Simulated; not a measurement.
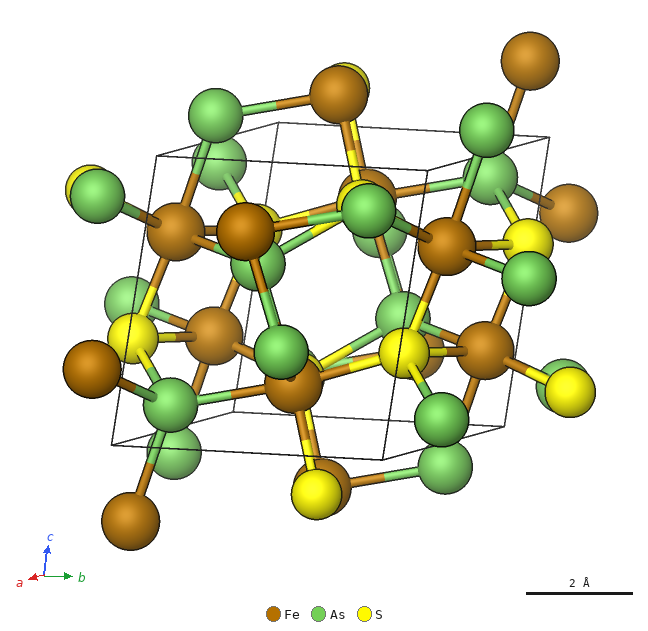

This ball-and-stick model is shown slightly off an axis. The conventional unit cell is drawn as a box. The first bonded neighbours in the surrounding cells are also shown.

FeAsS, space group P2_1/c (No. 14), a = 5.697 Å, b = 5.643 Å, c = 5.715 Å, α = 90.00°, β = 111.72°, γ = 90.00°. The model was built from a structure listed in the Materials Project. Earlier steps of the study may have refined or changed the cell and positions. It was the input of a calculation with the program.

This one geometry was computed with an electronic-structure code (DFT, plane waves, PAW) at four levels of theory: LDA, r2SCAN, dielectric-dependent PBE0 (fraction 1/eps_inf of PBE) and PBE. It was relaxed beforehand with r2SCAN.

**Which level gives the highest pressure at this volume, and what does that say about its equilibrium volume?**

Highest: PBE (2.5 GPa), which points to the largest equilibrium volume. Lowest, with the smallest volume: LDA (-7.8 GPa). Levels within 0.5 GPa of each other can't be told apart.

**How does the band gap change with the level of theory?**

LDA: a gap of 0.70 eV, indirect; PBE: a gap of 0.71 eV, indirect; r2SCAN: a gap of 0.83 eV, indirect; dielectric-dependent PBE0 (fraction 1/eps_inf of PBE): a gap of 0.96 eV, indirect.

**Collect the results in a table.**

| level | cutoff (eV) | k-mesh of the run's cell | gap (eV) | pressure (GPa) |
| --- | --- | --- | --- | --- |
| LDA | 420 | 6×4×6 | 0.70 | -7.8 |
| r2SCAN | 500 | 6×4×6 | 0.83 | 0.0 |
| dielectric-dependent PBE0 (fraction 1/eps_inf of PBE) | 420 | 4×4×4 | 0.96 | 1.2 |
| PBE | 420 | 6×4×6 | 0.71 | 2.5 |

Gaps are taken on the k-mesh, the band path or extra points of each run.

Cost: 4 timed runs behind this (inputs of 12 atoms) needed 20 s to 9.3 min of wall time each, on 4 threads of AMD EPYC 7R43 (Zen 3). Among them: LDA single point, 20 s; PBE band structure, 38 s; r2SCAN single point, 60 s. Launch command: `dft run input.yaml --threads 4 --pin off --max-ram 7372MiB --backend cpu --events-out ev --progress --plain --runs-dir out`. This isn't a like-for-like benchmark. The hosts were shared, and the program was a development build.
